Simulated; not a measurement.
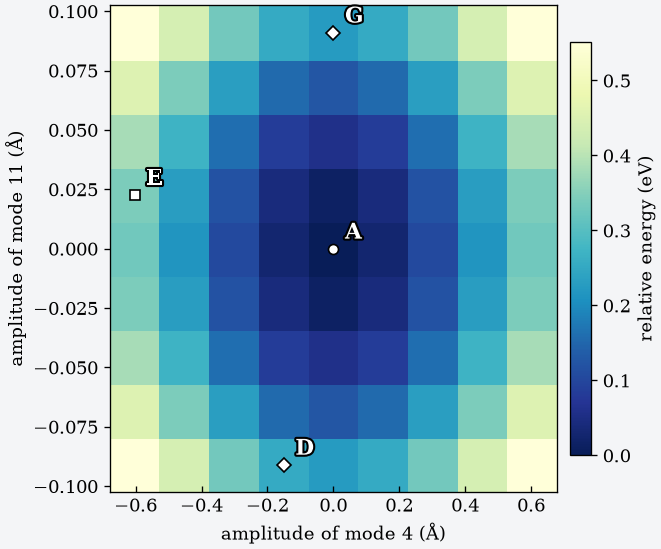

Te2Mo (P6_3/mmc, No. 194; 6 atoms in the cell). 
- The energy is mapped over two normal modes frozen in (zone-centre modes of the 6-atom cell of this scan).
- Coordinates scanned: (1) amplitude of mode 4 (31 cm⁻¹), largest displacement; (2) amplitude of mode 11 (170 cm⁻¹), largest displacement.
- Nothing is relaxed (the cell and all other modes fixed).
- The grid has 9 × 9 points; 25 points were computed and 56 follow by symmetry.
- Points are written as (first, second).
- Energies: eV per cell, counted from the lowest grid point.
- Theory: DFT PBE+D3(BJ), scalar-relativistic, plane waves, PAW. Settings: cutoff 420 eV, k-mesh 9×9×2 in the order of the run's cell vectors, gaussian smearing 0.05 eV, no spin polarisation.

In the figure: one coloured cell a grid point, lettered points.

**Rank the lettered points by energy, lowest first.**

A (0.000 eV), G (0.226 eV), D (0.253 eV), E (0.341 eV).

PAW datasets: the set soft_1.

The run behind this (6 atoms in its input) took 8.9 min of wall time on 2 threads of Arm Neoverse V2. The command was `dft run input.yaml --threads 2 --pin off --max-ram 4096MiB --backend cpu --events-out ev --progress --plain --runs-dir out`. The host was shared, so the time is rough. The program was a development build.
